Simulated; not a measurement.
Start from this file.

```
CELL_PARAMETERS angstrom
4.43100 0.00000 0.00000
0.00000 4.43100 0.00000
0.00000 0.00000 4.43100
ATOMIC_POSITIONS crystal
Ta 0.00000 0.00000 0.00000
Ta 0.00000 0.50000 0.50000
Ta 0.50000 0.00000 0.50000
Ta 0.50000 0.50000 0.00000
```

**Work out the structure from the coordinates.**

The element is tantalum. The atoms follow space group Fm-3m (No. 225); the Bravais lattice is face-centred cubic. It belongs to the family called face-centred cubic (Cu type). The cell holds four atoms. The coordination shell of Ta holds twelve Ta in a cuboctahedral arrangement at 3.13 Å. The bonds build a three-dimensional framework.

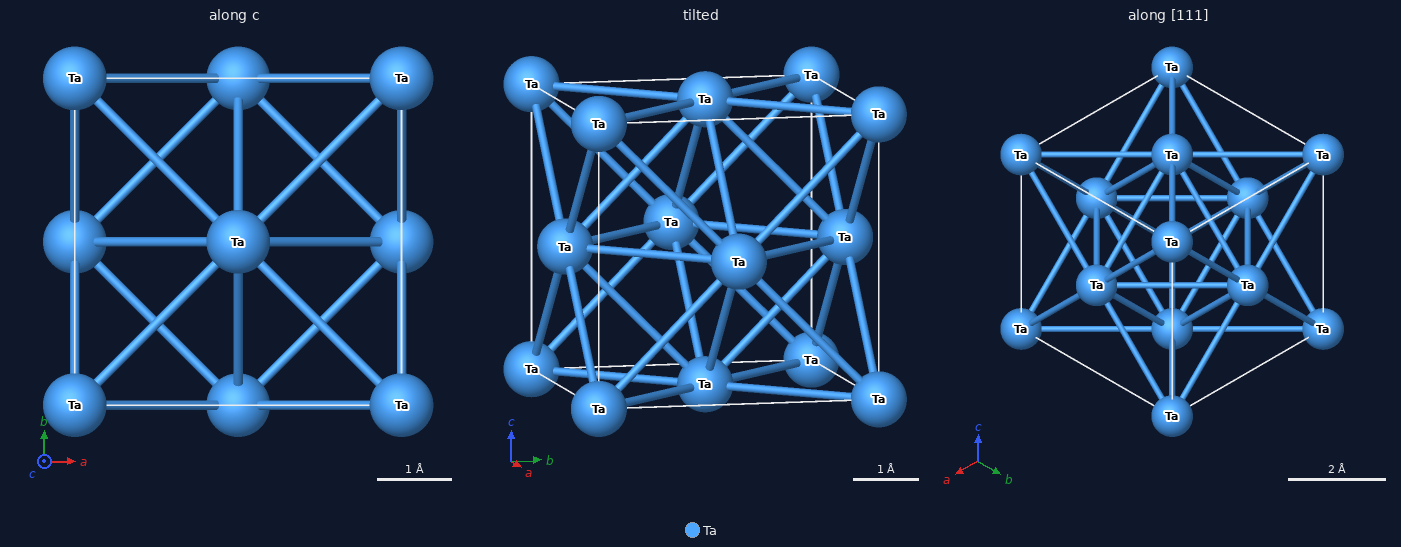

A ball-and-stick picture of a crystal structure, seen along the c axis, slightly off an axis and along [111]. One conventional unit cell is framed, with atoms on its boundary repeated. Colours: tantalum blue.

The structure comes from a structure as deposited in the Crystallography Open Database. The cell was then strained or its atoms displaced on purpose. It was run through an electronic-structure code as a DFT input.

At this level of theory the run's own cell isn't at rest (stretched, at -26 GPa), so its distances can differ from those at equilibrium, the more so the softer the solid.

The PBEsol single point behind this took 3.6 s (wall time) on one thread of Arm Neoverse V1, with a peak memory of 0.33 GiB. Command: `dft run input.yaml --threads 1 --pin off --max-ram 2560MiB --backend cpu --events-out ev --progress --plain --runs-dir out`. The host was shared, so the time is rough. The program was a development build.
